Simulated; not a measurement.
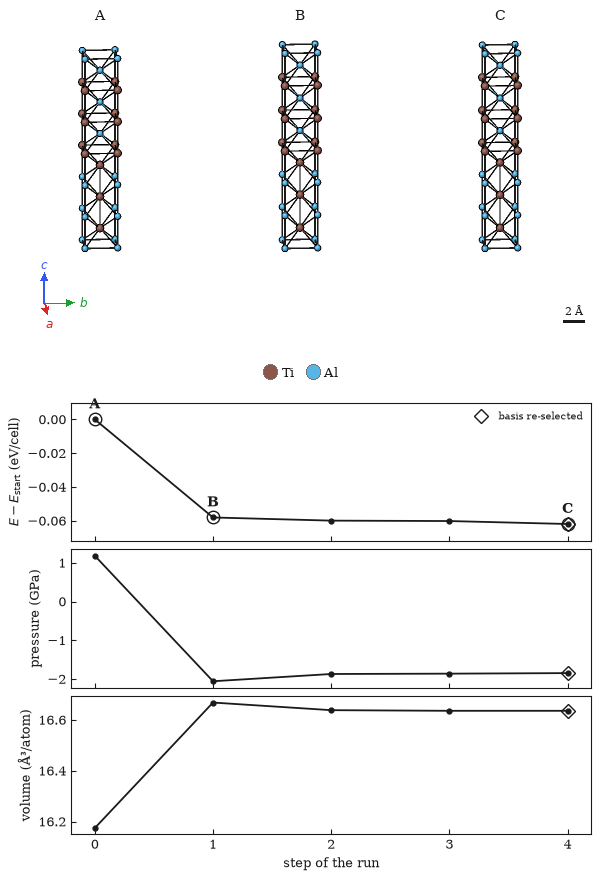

Frames of a relaxation of an interface cell of composition TiAl, marked on the history of the run. Style: ball-and-stick. Shown: the cell of the calculation, from a free direction.

Case: antiphase boundary on (0 0 1), species swapped.

Level of theory: DFT PBE, scalar-relativistic, plane waves, PAW.

The input:
```yaml
crystal:
  lattice:
    - [3.1863036826, 0.0, 0.0]
    - [0.0, 3.1863036826, 0.0]
    - [0.0, 0.0, 19.1178220955]
  atoms:
    - { symbol: Ti, position: [0.5, 0.5, 0.0833333333] }
    - { symbol: Al, position: [0.0, 0.0, 0.0] }
    - { symbol: Ti, position: [0.5, 0.5, 0.25] }
    - { symbol: Al, position: [0.0, 0.0, 0.1666666667] }
    - { symbol: Ti, position: [0.5, 0.5, 0.4166666667] }
    - { symbol: Al, position: [0.0, 0.0, 0.3333333333] }
    - { symbol: Al, position: [0.5, 0.5, 0.5833333333] }
    - { symbol: Ti, position: [0.0, 0.0, 0.5] }
    - { symbol: Al, position: [0.5, 0.5, 0.75] }
    - { symbol: Ti, position: [0.0, 0.0, 0.6666666667] }
    - { symbol: Al, position: [0.5, 0.5, 0.9166666667] }
    - { symbol: Ti, position: [0.0, 0.0, 0.8333333333] }
basis:
  ecutwfc: 420
kpoints:
  mp_grid: { grid: [10, 10, 2] }
hamiltonian:
  xc: pbe
scf:
  occupations: { method: gaussian, width: 0.1 }
output:
  forces: true
  stress: true
  eigenvalues: true
  populations: true
  write_density: true
  write_potential: true
  elf: true
  volumetric_format: npy
relax:
  adjacent_minimum: "off"
  f_tol: 0.02
  max_steps: 45
  cell: { fix: [a, b, alpha, beta, gamma], stress_tol: 0.1 }
```

Launched with:
```bash
dft run input.yaml --threads 2 --pin off --max-ram 5120MiB --backend cpu --events-out ev --progress --plain --runs-dir out
```

**Describe the path.**

Over 3 accepted moves (4 points after the start) the energy falls by 61.9 meV per cell of the calculation. The largest force component goes from 0.1 to 0.002 eV/Å. Pressure: 1.18 GPa at the start and −1.85 GPa at the end. At 1 point the geometry stayed and the basis and grid were re-selected for the new cell (energy shift of 1.7 meV per cell of the calculation at most each time). The largest moves relative to the cell, 0.042 Å, are those of Al6 and Al7. Al6 goes along +c. By element the largest moves are Al 0.042 Å, Ti 0.032 Å. Cell: a = b unchanged at 3.186 Å, c 19.118 → 19.663 Å (+2.9 %). Volume +2.9 %. Among the contacts that change: Ti10–Ti12 3.186 → 3.324 Å, Ti3–Ti5 3.186 → 3.268 Å, Al9–Ti12 2.759 → 2.811 Å, Al7–Ti10 2.759 → 2.791 Å. The run took 78 s on 2 threads of Arm Neoverse V1 (shared host), peak memory 0.71 GiB. Energy changes below include the shifts from bases selected anew. From step 0 to 1: Al atoms move most (0.05 Å), volume +3.1 %, energy −58.0 meV per cell of the calculation. From step 1 to 4: Ti atoms move most (0.02 Å), volume −0.2 %, energy −3.9 meV per cell of the calculation.

```csv
step,"E − E(0), meV/atom","largest force component, eV/Å","pressure, GPa","volume, Å³/atom",note
0,0.00,0.1047,1.18,16.175,
1,-4.83,0.0855,-2.06,16.668,
2,-4.99,0.0423,-1.87,16.638,
3,-5.01,0.0022,-1.86,16.636,
4,-5.16,0.0020,-1.85,16.636,"same geometry, new basis"
```
